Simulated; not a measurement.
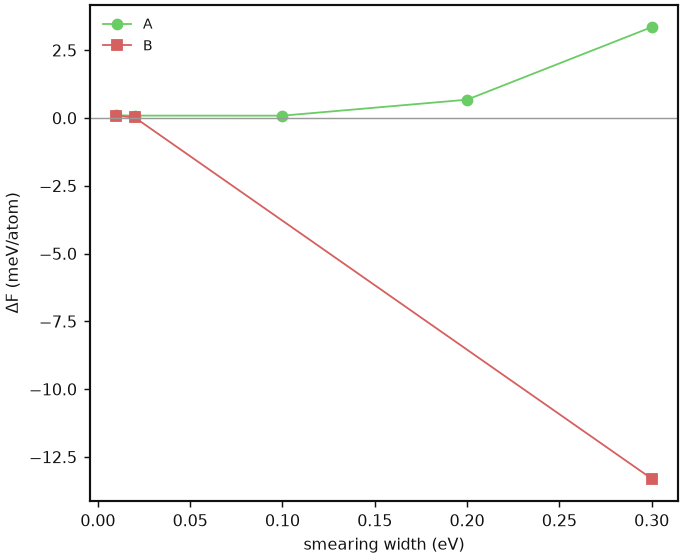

Free energy against smearing width for several smearing schemes.
- system: Fe₃Co (P4/mmm, 4 atoms in the cell)
- method: DFT PBEsol, scalar-relativistic, plane waves, PAW; cutoff 420 eV, 10×10×14 k-mesh, collinear spins
ΔF is counted from the tetrahedron result.

Question: Which curve is which among Gaussian smearing and cold smearing?

Answer: A is cold smearing: 3.3 meV/atom at 0.3 eV. B is Gaussian smearing: −13 meV/atom at 0.3 eV. Plain smearing lowers the free energy by a term of second order in the width; Methfessel–Paxton and cold smearing are built to cancel that term.

Cost: 9 timed runs behind this (PBEsol single point; inputs of 4 atoms) took 65 s to 1.9 min of wall time each (median 74 s), on one thread of virtual AMD Turin (Zen 5). The hosts were shared, and the program was a development build.
